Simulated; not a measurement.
**Single-point calculation, with input and output: Al3Os2 (part 2 of 2)**

Al3Os2 (slab, 25 atoms in the cell); DFT PBE, scalar-relativistic, plane waves, PAW, no spin polarisation; cutoff 420 eV, 8×5×1 k-mesh, Gaussian smearing of 0.1 eV. The structure derives from a Materials Project entry. It belongs to a series of runs on one base structure; here: (1 1 0) slab cut from the bulk.

### Output, continued
```
  k-point 0: bands = ["-80.5263", "-80.5231", "-80.4892", "-80.4889", "-80.4860", "-80.4857", "-80.3563", "-80.3563", "-80.3531", "-80.3531", "-40.0942", "-40.0932", "-40.0851", "-40.0846", "-40.0343", "-40.0320", "-40.0261", "-40.0230", "-40.0042", "-40.0033", "-39.9965", "-39.9950", "-39.9751", "-39.9446", "-39.9416", "-39.8866", "-39.8618", "-39.8617", "-39.8575", "-39.8553", "-39.8392", "-39.8389", "-39.8383", "-39.8381", "-39.8362", "-39.8360", "-39.8283", "-39.8281", "-39.7679", "-39.7679", "-5.9757", "-5.1066", "-3.8441", "-3.0892", "-2.7263", "-2.4511", "-2.2066", "-2.1782", "-1.8008", "-1.5241", "-1.0669", "-0.8850", "-0.8097", "-0.5351", "0.4623", "0.5718", "0.6164", "0.6283", "0.8374", "0.9100", "1.0607", "1.0824", "1.1421", "1.1429", "1.3147", "1.3269", "1.3621", "1.9607", "2.0639", "2.1508", "2.2356", "2.3420", "2.3623", "2.6040", "2.6598", "2.6781", "2.7009", "2.7047", "2.7138", "2.8599", "2.8858", "2.9227", "3.0494", "3.0712", "3.1329", "3.2187", "3.4143", "3.4304", "3.4645", "3.5024", "3.6329", "3.6568", "3.7105", "3.8207", "3.8822", "4.1999", "4.2285", "4.2983", "4.3001", "4.4038", "4.4431", "4.5463", "4.9543", "4.9602", "5.1626", "5.4741", "5.4986", "5.9415", "6.6583", "6.9530", "7.0840", "7.5270", "7.5754", "7.6357", "7.9574", "7.9816", "8.1616", "8.2164", "8.3449", "8.5171", "8.5833", "8.6255", "8.6820", "8.9314", "9.1485", "9.1922", "9.2184", "9.2323"]
  k-point 1: bands = ["-80.5263", "-80.5231", "-80.4892", "-80.4889", "-80.4860", "-80.4857", "-80.3563", "-80.3563", "-80.3531", "-80.3531", "-40.0941", "-40.0932", "-40.0852", "-40.0846", "-40.0343", "-40.0319", "-40.0260", "-40.0230", "-40.0043", "-40.0033", "-39.9965", "-39.9950", "-39.9748", "-39.9443", "-39.9414", "-39.8869", "-39.8617", "-39.8616", "-39.8578", "-39.8555", "-39.8392", "-39.8389", "-39.8383", "-39.8380", "-39.8362", "-39.8360", "-39.8282", "-39.8280", "-39.7681", "-39.7681", "-5.8446", "-4.9824", "-3.9116", "-3.7287", "-3.1150", "-2.3379", "-2.0790", "-1.8363", "-1.7579", "-1.2769", "-1.0896", "-0.9904", "-0.4915", "-0.2377", "0.1517", "0.5807", "0.6579", "0.6679", "0.7343", "1.0218", "1.0307", "1.0928", "1.1200", "1.2701", "1.3547", "1.3621", "1.4005", "1.7059", "1.8063", "1.8271", "2.0271", "2.0739", "2.3131", "2.4609", "2.4727", "2.6345", "2.8044", "2.8240", "2.8873", "2.8887", "2.9291", "3.0269", "3.0400", "3.0598", "3.1034", "3.1783", "3.4859", "3.5370", "3.5732", "3.6209", "3.6721", "3.8481", "3.8577", "3.9419", "3.9432", "4.1948", "4.3115", "4.3504", "4.4700", "4.5295", "4.6446", "4.7117", "4.7458", "4.8875", "5.0922", "5.4610", "5.5482", "6.3332", "6.4302", "6.4807", "7.0222", "7.2421", "7.6773", "7.6957", "7.7344", "7.8636", "7.9299", "8.0984", "8.2262", "8.4539", "8.5957", "8.6271", "8.6837", "8.7113", "8.9555", "9.1347", "9.2372", "9.2492"]
  k-point 2: bands = ["-80.5263", "-80.5231", "-80.4892", "-80.4889", "-80.4860", "-80.4857", "-80.3563", "-80.3563", "-80.3531", "-80.3531", "-40.0940", "-40.0933", "-40.0852", "-40.0845", "-40.0344", "-40.0319", "-40.0260", "-40.0231", "-40.0043", "-40.0033", "-39.9964", "-39.9950", "-39.9742", "-39.9438", "-39.9411", "-39.8875", "-39.8615", "-39.8613", "-39.8583", "-39.8558", "-39.8392", "-39.8389", "-39.8381", "-39.8379", "-39.8363", "-39.8361", "-39.8282", "-39.8280", "-39.7685", "-39.7685", "-5.4824", "-4.7101", "-4.6477", "-3.8616", "-3.4385", "-2.6825", "-2.0633", "-1.6838", "-1.6020", "-1.0968", "-0.9606", "-0.2995", "-0.0451", "0.0967", "0.1431", "0.4323", "0.4577", "0.5005", "0.5996", "0.6751", "0.9587", "1.1972", "1.2124", "1.2723", "1.3446", "1.4120", "1.5134", "1.6037", "1.6520", "1.7057", "1.7097", "2.0118", "2.0715", "2.1534", "2.3031", "2.4566", "2.5215", "2.7698", "2.8034", "2.8859", "2.9462", "3.0477", "3.1787", "3.3280", "3.3700", "3.4264", "3.4613", "3.5113", "3.7084", "3.8825", "4.0048", "4.0395", "4.0888", "4.1267", "4.1801", "4.2416", "4.2592", "4.2627", "4.3640", "4.5397", "4.5541", "4.6500", "4.9384", "5.1455", "5.4227", "5.4967", "5.5979", "5.7539", "6.2436", "6.5193", "7.0299", "7.2540", "7.4058", "7.5922", "7.6703", "7.8942", "7.9751", "8.0567", "8.0854", "8.2096", "8.4399", "8.5122", "8.5500", "8.6002", "8.9251", "9.1621", "9.2488", "9.3951"]
  k-point 20: bands = ["-80.5260", "-80.5228", "-80.4892", "-80.4891", "-80.4860", "-80.4860", "-80.3563", "-80.3563", "-80.3532", "-80.3532", "-40.1057", "-40.1031", "-40.0963", "-40.0936", "-40.0391", "-40.0329", "-40.0301", "-40.0241", "-39.9997", "-39.9965", "-39.9917", "-39.9881", "-39.9710", "-39.9434", "-39.9433", "-39.8845", "-39.8611", "-39.8610", "-39.8572", "-39.8571", "-39.8375", "-39.8371", "-39.8366", "-39.8363", "-39.8358", "-39.8354", "-39.8274", "-39.8270", "-39.7683", "-39.7683", "-3.8768", "-3.6342", "-3.1268", "-2.8523", "-2.6418", "-2.0560", "-2.0270", "-1.9774", "-1.6761", "-1.5281", "-1.2241", "-0.7006", "-0.5682", "-0.4674", "-0.4321", "-0.2053", "-0.1050", "0.0109", "0.5223", "0.6214", "0.7033", "0.8771", "1.0980", "1.3333", "1.6359", "1.6391", "1.7098", "1.7739", "1.8721", "1.9221", "1.9653", "2.0514", "2.1985", "2.2824", "2.3388", "2.4625", "2.4971", "2.5347", "2.5553", "2.6729", "2.6805", "2.7412", "2.8125", "2.8858", "2.9333", "2.9965", "3.0275", "3.0296", "3.1071", "3.2188", "3.2532", "3.4267", "3.4882", "3.4974", "3.5840", "3.5891", "3.7729", "3.8283", "3.9830", "4.1230", "4.2254", "4.3156", "4.3493", "4.4834", "4.5803", "4.9681", "5.0955", "5.6741", "5.6932", "6.5354", "6.6660", "6.6807", "6.8293", "6.9333", "7.3886", "7.4058", "7.6783", "8.2431", "8.3486", "8.6922", "8.7046", "8.9358", "8.9573", "9.2020", "9.2184", "9.3644", "9.6172", "9.6948"]
```

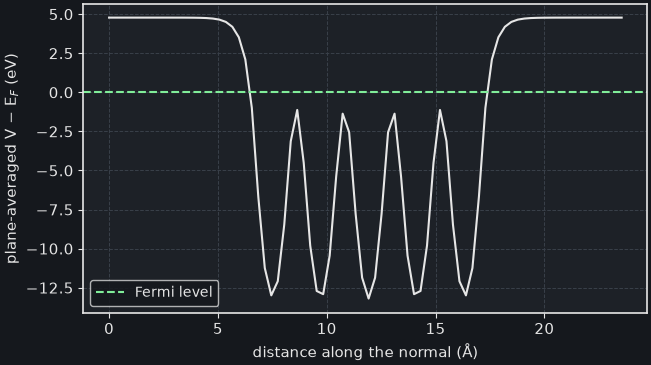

*Plane average of the electrostatic potential energy of an electron across the cell, from the Fermi level.*

The vacuum level lies 4.78 eV above the Fermi level.

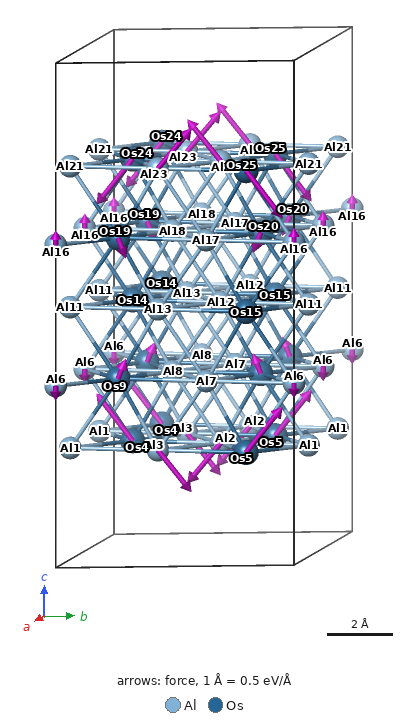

*Forces on the atoms as pink arrows (ball-and-stick view of the 2 × 1 repeat of the cell, with the vacuum cut short, seen slightly off an axis; atoms are numbered from 1 in the order of the input); the smallest are left out.*

The largest act on Os4, Os5, Os24, Os25 (0.93 eV/Å); Al2, Al3, Al22, Al23 (0.84 eV/Å); Os9, Os10, Os19, Os20 (0.34 eV/Å). The geometry is not a stationary point of this energy.

### Summary

- outcome: converged
- electrons treated: 205
- free energy: −121911.0010 eV
- work function, top face: 4.78 eV
- work function, bottom face: 4.78 eV
- Fermi energy: 4.618 eV
- gap on the k-point mesh: none (metallic)
- work function (upper face): 4.78 eV
- largest force (length of the vector): 0.935 eV/Å
- wall time: 52 s (CPU time 3.4 min)
- peak memory: 2.7 GiB

### Notes

Warnings of the run: the k-point mesh lowers the symmetry that the run can use. Spin–orbit coupling is left out, which matters for Os.

Hardware used: 4 threads of Arm Neoverse V2. The host was shared, and the program was a development build.
